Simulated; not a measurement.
## Electronic structure of Hf₂N₂O in real space

```xyz
10
Lattice="4.6570 -2.7476 0.0029 -4.6570 -2.7476 -0.0029 -1.4615 2.7476 -4.8502" Properties=species:S:1:pos:R:3 pbc="T T T"
Hf   -3.6557   -1.4728   -2.7809
Hf   -0.6594   -1.3149   -4.5064
Hf   -0.6764   -1.2748   -0.3543
Hf    2.3998   -1.4327   -2.0798
N     0.7972   -0.2515   -1.2828
N    -2.2620   -2.4961   -3.7094
N    -0.9148    0.5507   -3.6228
N     2.1445   -3.2983   -1.1962
O     0.9269   -2.2241   -3.5697
O    -0.6709   -3.2710   -1.1461
```

Space group P1; a structure from a database of computed crystals, not necessarily the ambient phase; changed on purpose from its base cell (atom 1 (Hf) moved +0.080 A along Cartesian [1 0 0]); not relaxed (largest force 1.6 eV/Å).

Method: DFT PBEsol, scalar-relativistic, plane waves, PAW.

Core electrons are frozen (PAW), and the valence fields are smoothed inside the atomic spheres.

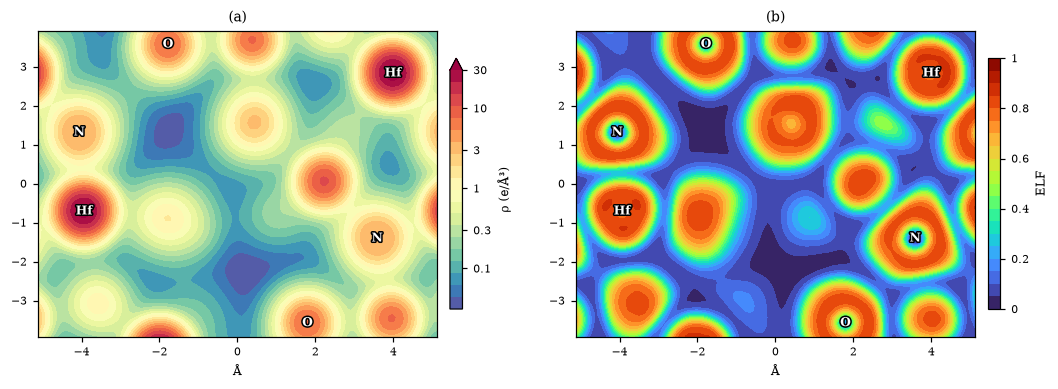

Figure 1. (a) valence electron density; (b) electron localisation function on the (111) plane of the conventional cell.

What do the fields say about this system?

Answer. Atoms in the plane: Hf, N and O.
Atoms just off the plane (Hf, 0.5 Å away, N, 0.4 Å away and O, 0.7 Å away) can leave unmarked features too.
Hf–N (2.02 Å): ρ is about 0.99 e/Å³ halfway; the ELF peaks at about 0.85 in the valence shell of N, 0.6 Å from its nucleus, and is about 0.25 at the midpoint: no shared electron pair shows on this line.
Between the atoms the lowest density in this plane is 0.03 e/Å³.
The features right at Hf lie inside the PAW spheres, where the map follows smoothed inner orbitals and isn't to be read closely.

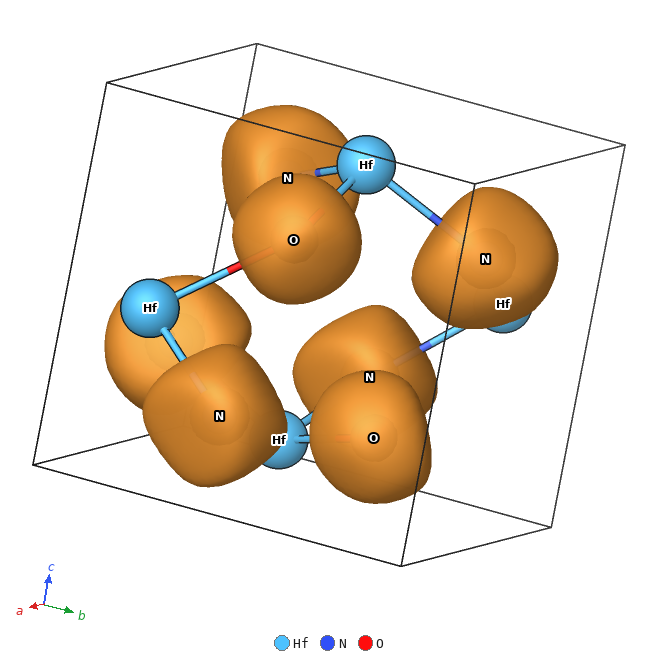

Figure 2. Isosurface of the ELF at 0.65 (orange), seen slightly off an axis. Only the valence region is drawn (cores and ρ < 0.01 e/Å³ removed). Sticks mark near contacts.

Where are the electrons localised?

Answer. The surface consists of four regions wrapped around N (the valence shell of each) and two regions wrapped around O (the valence shell of each), counted in one cell of 10 atoms. Any copies at cell faces, edges or corners count once. Along the contacts the grid gives the following. Hf–N (1.96 Å): the ELF peaks at about 0.80 in the valence shell of N, 0.6 Å from its nucleus, and drops to about 0.25 between the two atoms; no shared electron pair shows on this line. Hf–O (2.05 Å): the ELF peaks at about 0.85 in the valence shell of O, 0.6 Å from its nucleus, and drops to about 0.20 between the two atoms; no shared electron pair shows on this line.

Metal or insulator at this level of theory?

Answer. It is gapped, with a Kohn–Sham gap of 2.3 eV at the computed k-points (the band edges may lie off the mesh, which would make the gap smaller).

Cost: the PBEsol single point behind this (10 atoms in its input) took 38 s of wall time on 2 threads of Intel Xeon 6975P-C (Granite Rapids), with a peak memory of 1 GiB. Launch command: `dft run input.yaml --threads 2 --pin off --max-ram 5120MiB --backend cpu --events-out ev --progress --plain --runs-dir out`. The host was shared with other jobs. The program was a development build.
